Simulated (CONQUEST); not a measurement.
## A series of single points on TaAs

System: TaAs (I4₁md, 8 atoms in the cell).
Method: Kohn-Sham DFT of a periodic cell, PBEsol, PseudoDojo NC PBEsol, no spin polarisation (CONQUEST 1.3).

The 7 runs differ only in the geometry, by an even scaling of the cell at fixed fractional positions. The structure derives from a Materials Project entry.

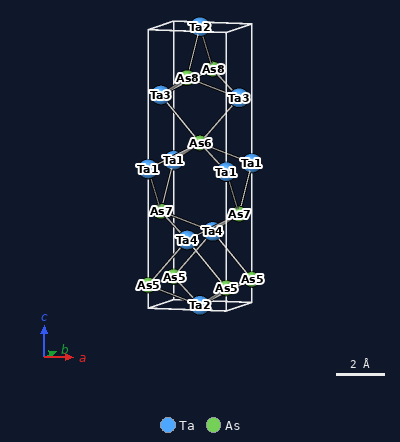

Figure 1. The structure of run 4 (ball-and-stick view of the cell of the calculation, seen slightly off an axis; atoms are numbered from 1 in the order of the input). An atom can appear more than once, as a periodic image.

**Input of run 4**
```
IO.Title TaAs
IO.Coordinates coords.dat
IO.FractionalAtomicCoords T
IO.Iprint 2
IO.Iprint_init 1
General.NumberOfSpecies 2
General.PseudopotentialType hamann
AtomMove.TypeOfRun static
AtomMove.FullStress T
Grid.PointsAlongX 36
Grid.PointsAlongY 36
Grid.PointsAlongZ 120
DM.SolutionMethod diagon
Diag.MPMesh T
Diag.GammaCentred T
Diag.MPMeshX 8
Diag.MPMeshY 8
Diag.MPMeshZ 3
Diag.kT 0.00183747
minE.SCTolerance 1e-6
SC.MaxIters 100
IO.AtomChargeOutput T
%block ChemicalSpeciesLabel
1 180.950 Ta
2 74.920 As
%endblock
```

Command:
```bash
OMP_NUM_THREADS=1 Conquest
```

Lattice vectors (Å) and fractional positions of run 4:
```
   3.443627    0.000000    0.000000
   0.000000    3.443627    0.000000
   0.000000    0.000000   11.735883
Ta  0.000000  0.000000  0.499967
Ta  0.500000  0.500000  0.999967
Ta  0.000000  0.500000  0.749967
Ta  0.500000  0.000000  0.249967
As  0.000000  0.000000  0.082632
As  0.500000  0.500000  0.582632
As  0.000000  0.500000  0.332632
As  0.500000  0.000000  0.832632
```

Run 5 has the same physical settings and fractional positions; its lattice vectors (Å) are:
```
   3.466433    0.000000    0.000000
   0.000000    3.466433    0.000000
   0.000000    0.000000   11.813606
```

**Results, with one run withheld**

| run | volume per atom (Å³) | free energy per atom, from the lowest run given (meV) | pressure (GPa) |
| --- | --- | --- | --- |
| 1 | 16.353 | 31.48 | 11.50 |
| 2 | 16.700 | 11.95 | 6.73 |
| 3 | 17.048 | 1.58 | 2.82 |
| 4 | 17.396 | 0.00 | −1.35 |
| 5 | 17.744 | ? | ? |
| 6 | 18.092 | 21.64 | −7.82 |
| 7 | 18.440 | 41.55 | −10.69 |

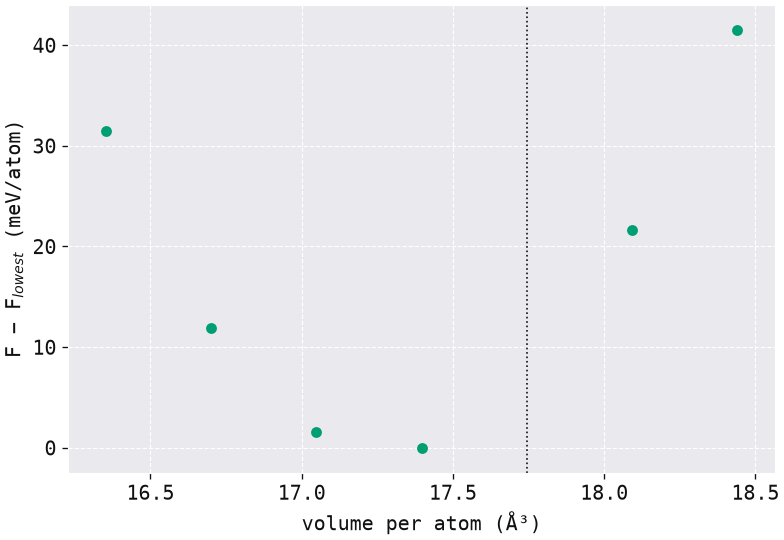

Figure 2. Free energy per atom of the runs given; the dotted line marks run 5.

Estimate the energy of run 5 from the others.

A cubic polynomial in V^(−2/3) (the Birch–Murnaghan form), fitted to the 6 runs given, misses them by at most 0.40 meV per atom. With x = V^(−2/3) − 0.14943 Å⁻², it reads F = −0.089351 − 509.76 x + 1.0277e+06 x² + 1.2875e+06 x³ (meV per atom). At run 5 it gives 7.23 meV per atom, and the run itself gives 7.20. The slope of the fit gives a pressure −dF/dV of −4.86 GPa there, and the run prints −5.08 GPa. The two needn't agree exactly: the fit is approximate, and the printed stress is taken on a finite basis. The fit has its minimum at 17.269 Å³ per atom, where V d²F/dV² gives 190 GPa. Cell shape and fractional positions are held, so this is the stiffness under even scaling; the relaxed bulk modulus wasn't computed.

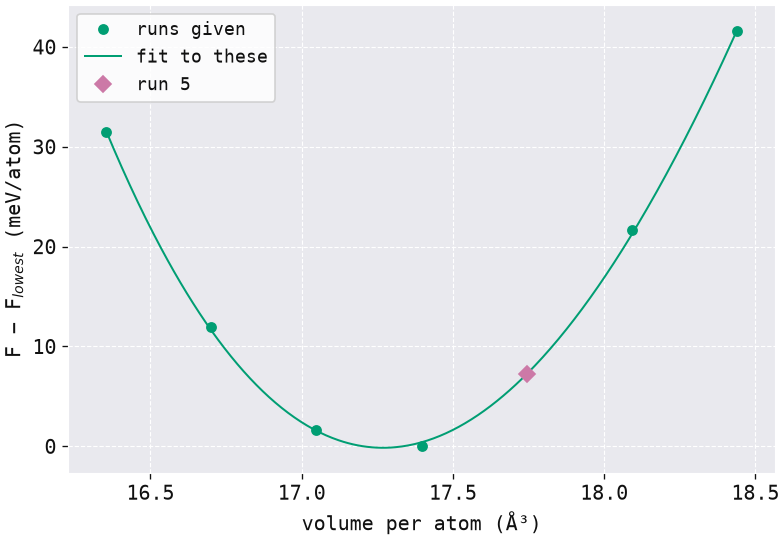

Figure 3. The fit and the withheld run.

**Some lines of the output (run 5)**
```
[...]
          DFT Total Energy                 :      -684.117170424312576 Ha
          Free Energy (E-TS)               :      -684.126590568408460 Ha
          DFT Total Energy                 :      -684.124463647160724 Ha
          Free Energy (E-TS)               :      -684.125916730656513 Ha
          DFT Total Energy                 :      -684.125346084621469 Ha
          Free Energy (E-TS)               :      -684.125903204107317 Ha
          DFT Total Energy                 :      -684.125358863388101 Ha
          Free Energy (E-TS)               :      -684.125903024190620 Ha
          DFT Total Energy                 :      -684.125358598042112 Ha
          Free Energy (E-TS)               :      -684.125903277694761 Ha
          DFT Total Energy                 :      -684.125359300358468 Ha
      | Free Energy as E-TS      =      -684.125903277694761 Ha
      |* DFT total energy        =      -684.125359300358468 Ha
    force: Average pressure:     -5.07678225 GPa
```

Notes: Spin–orbit coupling is left out, which matters for Ta. With a small basis of atomic orbitals these values can differ much from converged plane-wave results.

Run times: 7 timed runs behind this (PBEsol equation of state) needed 2.1 to 2.4 min of wall time each (median 2.3 min), on one thread of Intel Xeon 6975P-C (Granite Rapids). The hosts were shared, so the times are rough.
